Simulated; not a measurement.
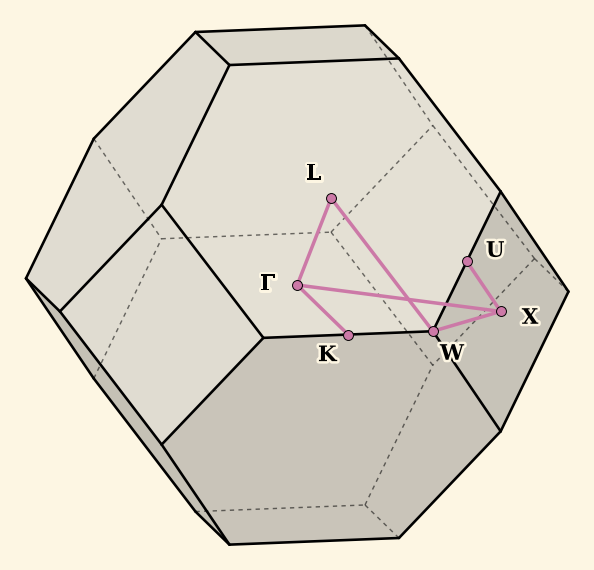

The figure shows the first Brillouin zone with its special points and a band path. Crystal: CaO, the input geometry of an electronic-structure calculation (not necessarily at equilibrium); the starting structure was generated, so it need not be a known form of this composition. Symmetry computed with spglib at a tolerance of 0.002 Å; standard conventional cell.

Labels and path follow the convention of Hinuma et al. (2017), as computed by seekpath.

Q: Which Bravais lattice has this zone?

A: A face-centred cubic lattice (cF; extended symbol cF2). The zone is a truncated octahedron in its combinatorial type: 14 faces (6 with 4 edges, 8 with 6 edges), 36 edges, 24 vertices.

Q: Write the standard path through the labelled points.

A: Γ–X–U | K–Γ–L–W–X

Time and hardware: the HSE06 single point behind this (2 atoms in its input) needed 3.1 s on 4 threads (processor not recorded). The program was a development build.
